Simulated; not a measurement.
This input was run:

```
crystal:
  lattice:
    - [5.1350099053, -1.8456426267, 0.0008616658]
    - [5.1350099053, 1.8456426267, 0.0008616658]
    - [-4.2422880264, 0.0, 7.1994559738]
  atoms:
    - { symbol: Ta, position: [0.8489879438, 0.8489879438, 0.8107181864] }
    - { symbol: Ta, position: [0.1510120562, 0.1510120562, 0.1892818136] }
    - { symbol: Sb, position: [0.1483286853, 0.1483286853, 0.5347545787] }
    - { symbol: Sb, position: [0.8516713147, 0.8516713147, 0.4652454213] }
    - { symbol: Sb, position: [0.4046955763, 0.4046955763, 0.1099152485] }
    - { symbol: Sb, position: [0.5953044237, 0.5953044237, 0.8900847515] }
basis:
  ecutwfc: 500
kpoints:
  mp_grid: { grid: [10, 10, 6] }
  band_path:
    path:
      - [[0.0, 0.0, 0.0], [-0.29350151, 0.29350151, 0.0]]
      - [[-0.70649849, -0.29350151, 0.0], [-0.5, -0.5, 0.0], [0.0, 0.0, 0.0], [-0.5, -0.5, 0.5], [-0.73363257, -0.26636743, 0.5]]
      - [[-0.26636743, 0.26636743, 0.5], [0.0, 0.0, 0.5], [0.0, 0.0, 0.0]]
      - [[-0.5, 0.0, 0.5], [0.0, 0.0, 0.0], [-0.5, 0.0, 0.0]]
    npoints: 14
hamiltonian:
  xc: r2scan
scf:
  occupations: { method: gaussian, width: 0.1 }
  n_extra_bands: 15
output:
  forces: true
  stress: true
  eigenvalues: true
  populations: true
  dos: { projected: true, de: 0.02, nscf_kmesh: { grid: [15, 15, 9] } }
  bader: true
  write_density: true
  write_potential: true
  elf: true
  volumetric_format: npy
```

Launched with:
```bash
dft run input.yaml --threads 2 --pin off --max-ram 5120MiB --backend cpu --events-out ev --progress --plain --runs-dir out
```

Predict the main features of the band structure and density of states. The path is Γ–C|C2–Y2–Γ–M2–D|D2–A–Γ|L2–Γ–V2.

A metal: 2 bands cross the Fermi level along this path. The last band that the electron count would fill rises to 0.13 eV above the Fermi level at Y2, leaving holes there, and the next band dips to 0.22 eV below it between M2 and D, holding electrons: an overlap of 0.35 eV, small enough to call it a semimetal. At Γ the nearest levels lie 0.65 eV below and 0.63 eV above the Fermi level. The density of states at the Fermi level is about 0.66 per eV and cell (mean within 0.25 eV), or 0.11 per atom.

Spin-orbit coupling is left out, which matters for Ta.

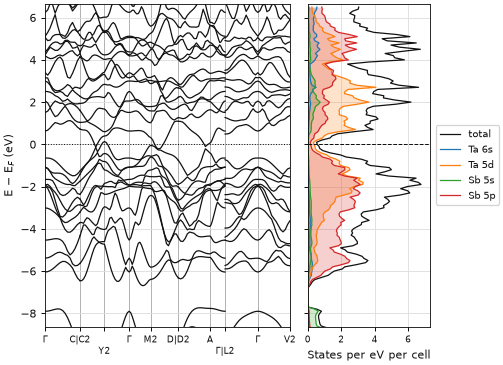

Band structure and density of states. Energies are counted from the Fermi level. The partial curves are projected on Löwdin-orthogonalised atomic shells.

Timing: a run of the r2SCAN single point behind this (6 atoms in its input) took 5.6 min of wall time on 2 threads of Arm Neoverse V1, with a peak memory of 3.1 GiB. The host was shared with other jobs. The program was a development build.
